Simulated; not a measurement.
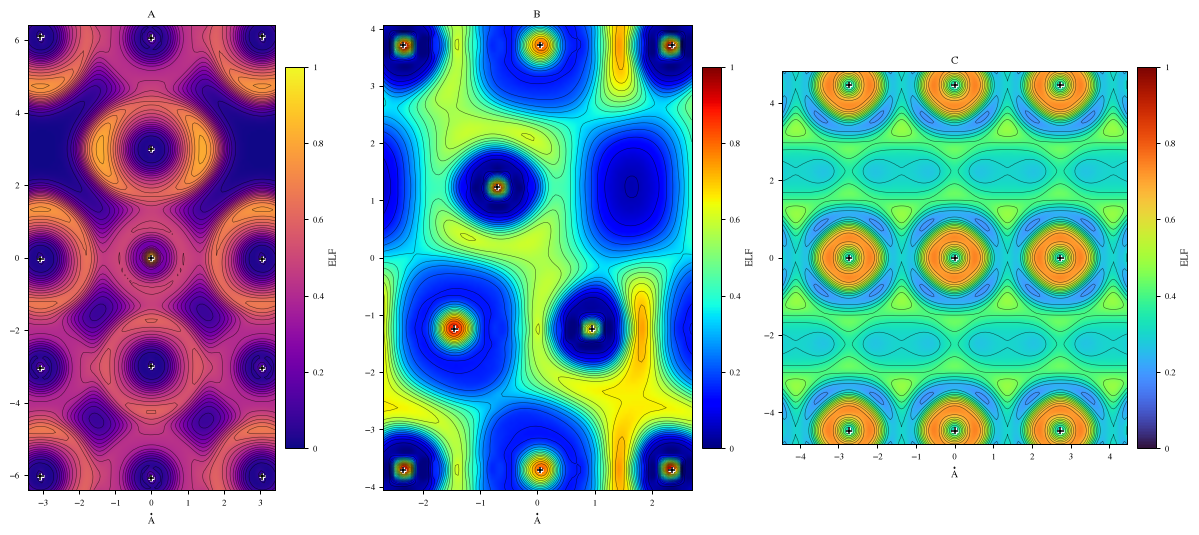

The electron localisation function of 3 systems, each on a plane through atoms (crosses mark nuclei in the plane).

Theory: DFT PBE, scalar-relativistic, plane waves, PAW.

System 1: Mo, the (100) plane of the calculation cell. Space group Im-3m; computed without spin polarisation; PAW files of the earlier set (soft_1).

```
CELL_PARAMETERS angstrom
-1.58023 1.58023 -1.58023
-1.58023 -1.58023 1.58023
0.00000 6.32094 6.32094
ATOMIC_POSITIONS crystal
Mo 0.00000 0.00000 0.00000
Mo 0.50000 0.50000 0.25000
Mo 0.00000 0.00000 0.50000
Mo 0.50000 0.50000 0.75000
```

System 2: Al3Cu2, the (110) plane of the conventional cell. Space group P-1; a point of a scan over the structure, not its minimum; a structure from a database of computed crystals, not necessarily the ambient phase; changed on purpose from its base cell (mode 4 frozen in at -0.074 Å, strain +e along z and -e/2 along x and y -0.0700); not relaxed (largest force 0.5 eV/Å); computed pressure about 3 GPa in this cell; computed without spin polarisation; PAW files of the earlier set (soft_1).

```
Al Cu
1.0
     2.14385   -3.71325    0.00000
     2.14385    3.71325    0.00000
     0.00000    0.00000    4.68722
Al Cu
3 2
Direct
  0.00000 0.00000 0.00000
  0.67811 0.34477 0.35122
  0.32189 0.65523 0.64878
  0.64873 0.31540 0.84024
  0.35127 0.68460 0.15976
```

System 3: GeSb2Te4, the (100) plane of the conventional cell. Space group I-4m2; a point of a scan over the structure, not its minimum; a structure from a database of computed crystals, not necessarily the ambient phase; changed on purpose from its base cell (shift of Te4 along [0 0 1], its symmetry partners moved alike: -0.075 A in the relaxed cell; c/a of the conventional cell at fixed volume 1.9834); not relaxed (largest force 0.3 eV/Å); PAW files of the earlier set (soft_1).

Which map belongs to which system?

Panel A is system 3, GeSb2Te4: the plane holds Ge, Sb and Te. Ge–Te (2.99 Å): the ELF peaks at about 0.60 in the valence shell of Te, 1.3 Å from its nucleus, and is about 0.50 at the midpoint. Panel B is system 2, Al3Cu2: the plane holds Al and Cu. Al–Cu (2.30 Å): the ELF peaks at about 0.75 between the atoms. Panel C is system 1, Mo: the plane holds Mo. Mo–Mo (2.74 Å): the ELF is about 0.30 at the midpoint; no shared electron pair shows on this line.

Timing: 3 timed runs behind this (PBE single point; inputs of 4 to 7 atoms) took 35 s to 1.7 min of wall time each, on 2 to 4 threads of Arm Neoverse N1. Launch command of the longest: `dft run input.yaml --threads 4 --pin off --max-ram 8192MiB --backend cpu --events-out ev --progress --plain --runs-dir out`. The hosts were shared, and the program was a development build.
